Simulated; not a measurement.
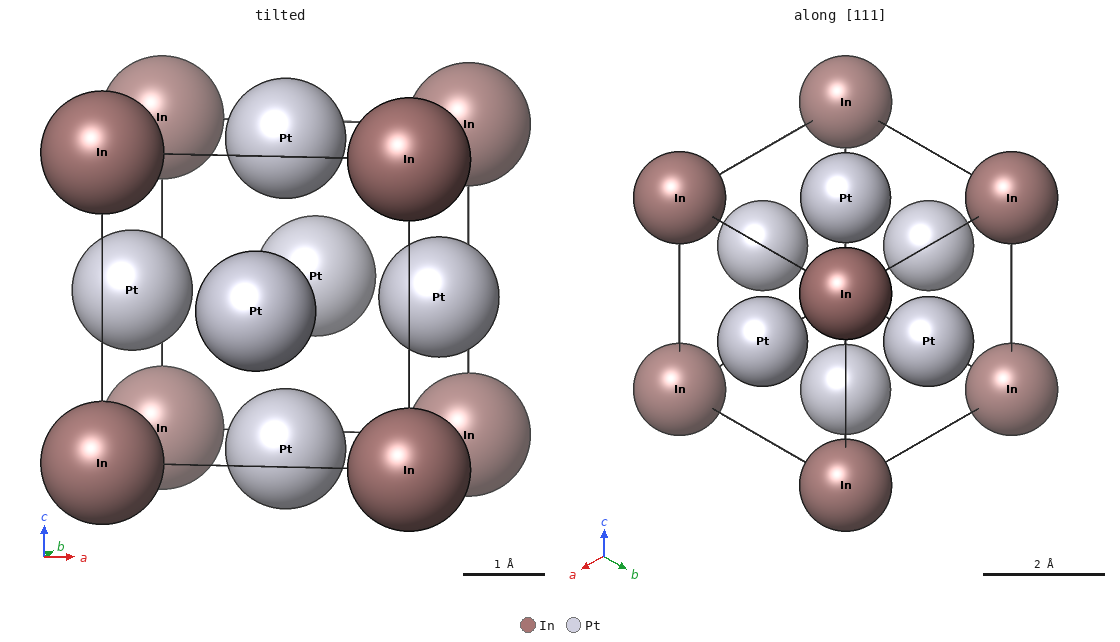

Spheres-only representation of a periodic structure, projected slightly off an axis and along [111]. Lines trace the edges of the conventional unit cell. Cell: a = 3.896 Å, b = 3.896 Å, c = 3.896 Å, α = 90.00°, β = 90.00°, γ = 90.00°.

- Composition: InPt3.
- The atoms follow space group Pm-3m (No. 221); the Bravais lattice is primitive cubic.
- The structure is of the kind named Cu₃Au (L1₂) type.
- The cell has 4 atoms, namely 1 In, 3 Pt.
- Each In atom has twelve Pt in a cuboctahedral arrangement at about 2.8 Å around it. Each Pt atom is coordinated by eight Pt and four In in a cuboctahedral arrangement (about 2.8 Å to Pt, 2.8 Å to In).

The cell started as a structure as deposited in the Crystallography Open Database. The cell was then strained or its atoms displaced on purpose. A calculation with the program used it as input.

Cost: a run of the LDA phonon calculation behind this took 5.9 min of wall time on one thread of Intel Xeon Platinum 8375C (Ice Lake), with a peak memory of 2.1 GiB. The host was shared with other jobs. The program was a development build.
